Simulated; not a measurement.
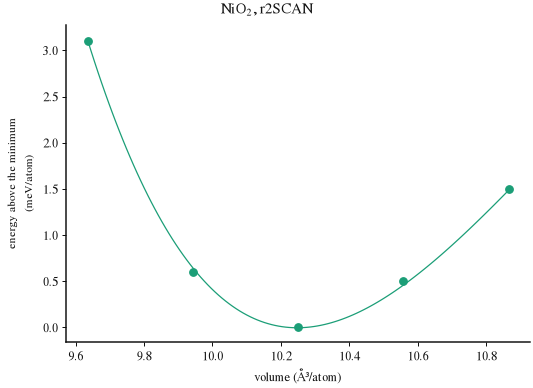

The figure shows the energy above the minimum against volume for NiO₂, space group P-3m1 (No. 164).

Cell as given: a = 2.776 Å, b = 2.776 Å, c = 4.607 Å, α = 90.00°, β = 90.00°, γ = 120.00°; 3 atoms.

Method: third-order Birch-Murnaghan fit to density functional energies at scaled volumes of the given relaxed cell, shape and atoms relaxed at each volume; energies count from the fitted minimum; plane waves with PAW datasets, Γ-centred k mesh. Level: r2SCAN, no spin polarisation.

wave cutoff 500 eV; k mesh 12×12×6; occupations Gaussian; smearing width 0.02 eV.

Give the values behind the plot as a table.

| volume (Å³/atom) | energy above the minimum (meV/atom) |
| --- | --- |
| 9.635 | 3.1 |
| 9.943 | 0.6 |
| 10.250 | 0.0 |
| 10.558 | 0.5 |
| 10.865 | 1.5 |

Keep in mind: pressure derivative unusual; run without spin, though Ni often carries a moment.

Cost: 5 of the runs behind this (inputs of 3 atoms) took 27 to 30 s of wall time each (median 29 s), on one thread of Intel Xeon Platinum 8488C (Sapphire Rapids). The hosts were shared, so the times are rough. The program was a development build.
